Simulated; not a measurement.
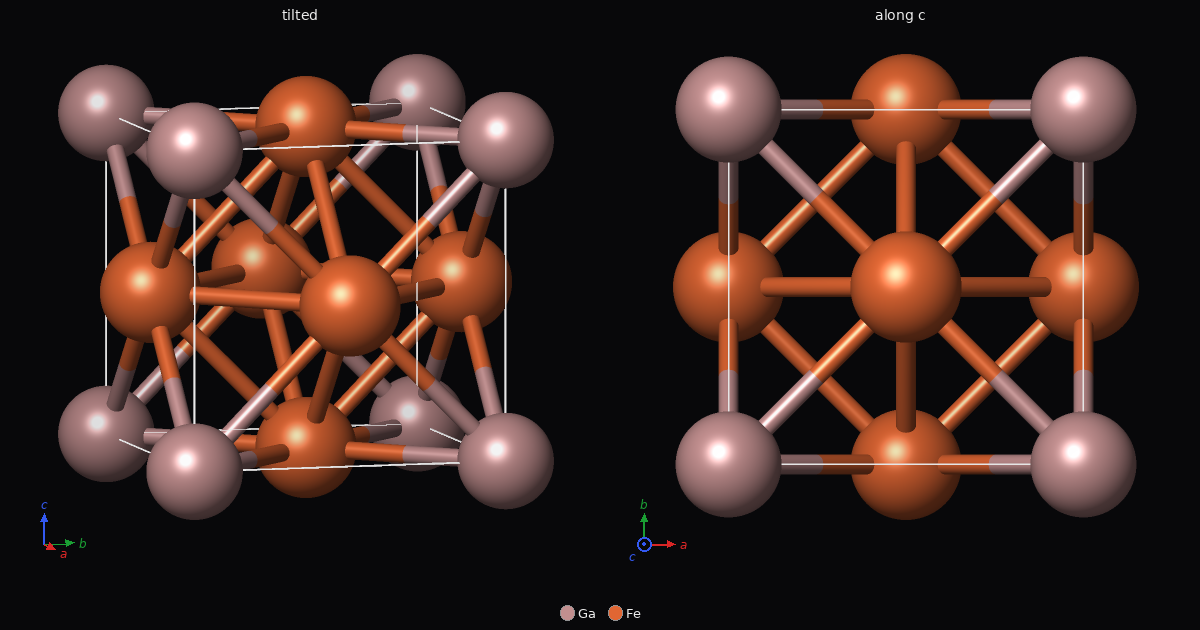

Ball-and-stick drawing of the structure, looking slightly off an axis and along the c axis. The lines enclose the conventional unit cell; boundary atoms appear with their images. Cell: a = 3.60 Å, b = 3.60 Å, c = 3.60 Å, α = 90.00°, β = 90.00°, γ = 90.00°.

The model was built from a structure as deposited in the Crystallography Open Database. Earlier steps of the study, as a rule a relaxation of our own, may have changed the cell and positions, so they can lie some per cent off the listed ones. The program was used for an electronic-structure calculation on it.

### Describe the arrangement of the atoms.

Formula: GaFe$_{3}$. The space group is Pm-3m (No. 221); the lattice is primitive cubic. Among the common structure types it is Cu₃Au (L1₂) type. Cell content 1 Ga, 3 Fe; Z = 1. Ga is linked to twelve Fe in a cuboctahedral arrangement at about 2.5 Å. The coordination shell of Fe holds eight Fe and four Ga in a cuboctahedral arrangement (about 2.5 Å to Fe, 2.5 Å to Ga). The bonds build a three-dimensional framework.

Setup: DFT PBEsol, scalar-relativistic, plane waves, PAW; plane-wave cutoff 420 eV, k-points on a 12×12×12 grid, Gaussian smearing of 0.1 eV, collinear spins.

### Which atoms carry magnetic moments in this run, and how do they order?

The state reached is ferromagnetic. Sizes: Fe 2.3 μB; net moment 6.8 μB in the run's cell of 4 atoms.

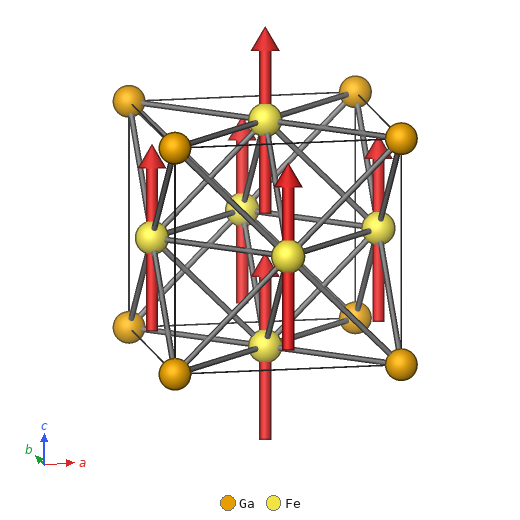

Site moments above 0.25 μB as arrows, small induced ones on non-metal atoms left out (red along the largest or up, blue against, purple across). The run's cell of 4 atoms is drawn.

### Predict the gap.

No gap: in this calculation bands cross the Fermi level.

### How charged are the atoms, by the Bader scheme?

Ga +0.02 e; Fe -0.01 e.

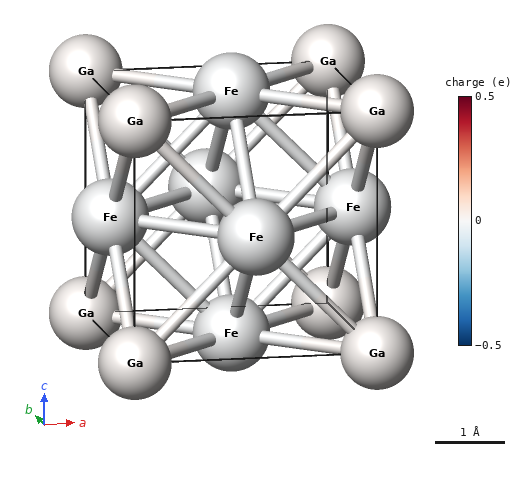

The atoms coloured by those charges. The run's cell of 4 atoms is drawn.

### Has the structure come to rest?

Yes. All forces vanish to within 0.01 eV/Å. The pressure is 0.0 GPa, close to zero.

Cost: the run behind this (4 atoms in its input, 2 SCF iterations) took 82 s of wall time on one thread of Arm Neoverse V1, with a peak memory of 0.58 GiB. The command was `dft run input.yaml --threads 1 --pin off --max-ram 2560MiB --backend cpu --events-out ev --progress --plain --runs-dir out`. The host was shared with other jobs. The program was a development build.
